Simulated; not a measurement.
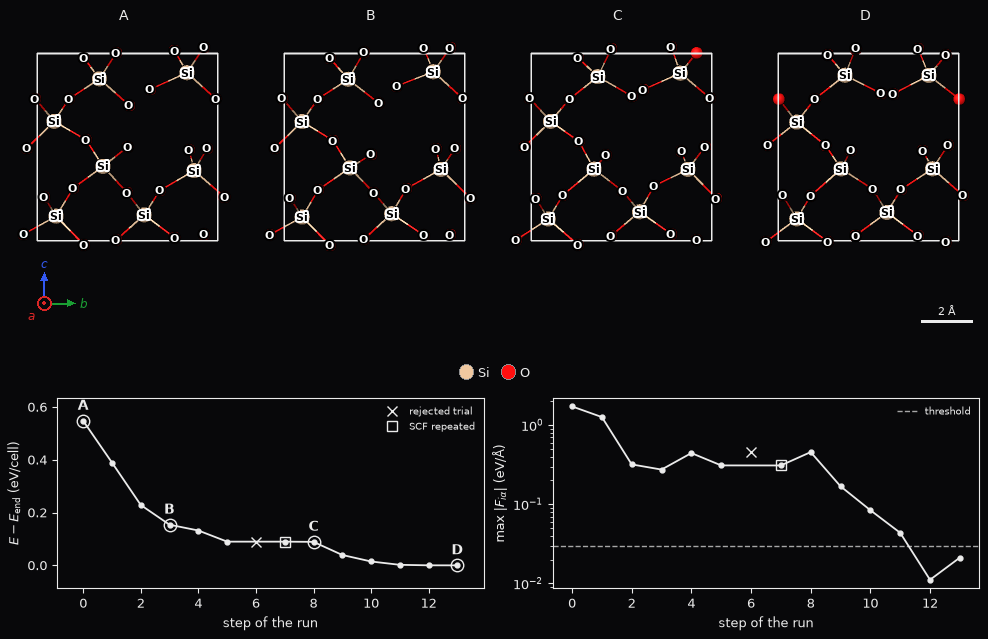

Frames of a relaxation of a defect cell of composition Si₇O₁₆ (cell charge −1), marked on the history of the run. Style: ball-and-stick. Shown: the cell of the calculation (origin shifted), along the a axis.

Atoms near the defect were shaken at random by about 0.03 Å in each direction, so part of the fall in energy undoes that.

All numbers below come from an electronic-structure code, DFT PBE, scalar-relativistic, plane waves, PAW. (plane-wave cutoff 420 eV; k-point mesh 2 × 2 × 2; occupations gaussian; smearing width 0.02 eV; mesh shifted by (0.5, 0.5, 0.5); collinear spin; atoms relaxed in a fixed cell; force threshold 0.03 eV/Å; at most 40 steps)

Describe the path.

Answer. The atom that moves furthest is an O atom (0.78 Å roughly along [1 −3 −1]). By element the largest moves are O 0.78 Å, Si 0.27 Å. The cell doesn't change. Near-neighbour distances that change, for instance: O–Si 1.677 → 1.627 Å, O–Si 1.629 → 1.652 Å, O–Si 1.624 → 1.634 Å. Among the angles between lasting bonds that change: Si–O–Si 158.8° → 142.2°, Si–O–Si 163.7° → 147.9°, Si–O–Si 158.4° → 142.6°. The energy falls by 0.547 eV per cell of the calculation in 11 accepted moves (13 points after the start). The largest force component goes from 1.7 to 0.021 eV/Å. The line search rejected the trial step at point 6 of the run, counted from 0. 1 step only repeated the SCF at the same geometry. Cost: 120 s on 8 threads of Arm Neoverse V1 (shared host), peak memory 1.4 GiB. From step 0 to 3: an O atom moves most (0.41 Å), energy −0.394 eV per cell of the calculation. From step 3 to 8: an O atom moves most (0.52 Å), energy −64.9 meV per cell of the calculation. From step 8 to 13: O atoms move most (0.29 Å), energy −89.0 meV per cell of the calculation.

```json
{"step": "0", "E − E(0), meV/atom": "0.00", "largest force component, eV/Å": "1.7240", "note": ""}
{"step": "1", "E − E(0), meV/atom": "-6.88", "largest force component, eV/Å": "1.2650", "note": ""}
{"step": "2", "E − E(0), meV/atom": "-13.87", "largest force component, eV/Å": "0.3192", "note": ""}
{"step": "3", "E − E(0), meV/atom": "-17.11", "largest force component, eV/Å": "0.2746", "note": ""}
{"step": "4", "E − E(0), meV/atom": "-18.06", "largest force component, eV/Å": "0.4438", "note": ""}
{"step": "5", "E − E(0), meV/atom": "-19.90", "largest force component, eV/Å": "0.3100", "note": ""}
{"step": "6", "E − E(0), meV/atom": "-19.89", "largest force component, eV/Å": "0.4569", "note": "rejected"}
{"step": "7", "E − E(0), meV/atom": "-19.90", "largest force component, eV/Å": "0.3096", "note": "same geometry, SCF repeated"}
{"step": "8", "E − E(0), meV/atom": "-19.93", "largest force component, eV/Å": "0.4567", "note": ""}
{"step": "9", "E − E(0), meV/atom": "-22.09", "largest force component, eV/Å": "0.1689", "note": ""}
{"step": "10", "E − E(0), meV/atom": "-23.16", "largest force component, eV/Å": "0.0843", "note": ""}
{"step": "11", "E − E(0), meV/atom": "-23.72", "largest force component, eV/Å": "0.0437", "note": ""}
{"step": "12", "E − E(0), meV/atom": "-23.80", "largest force component, eV/Å": "0.0111", "note": ""}
{"step": "13", "E − E(0), meV/atom": "-23.80", "largest force component, eV/Å": "0.0212", "note": ""}
```

Limits of the set-up: the periodic images lie only 7.1 Å apart, so the values are limited by the cell's size; the cell is charged, on a uniform background, and energies carry no finite-size correction.
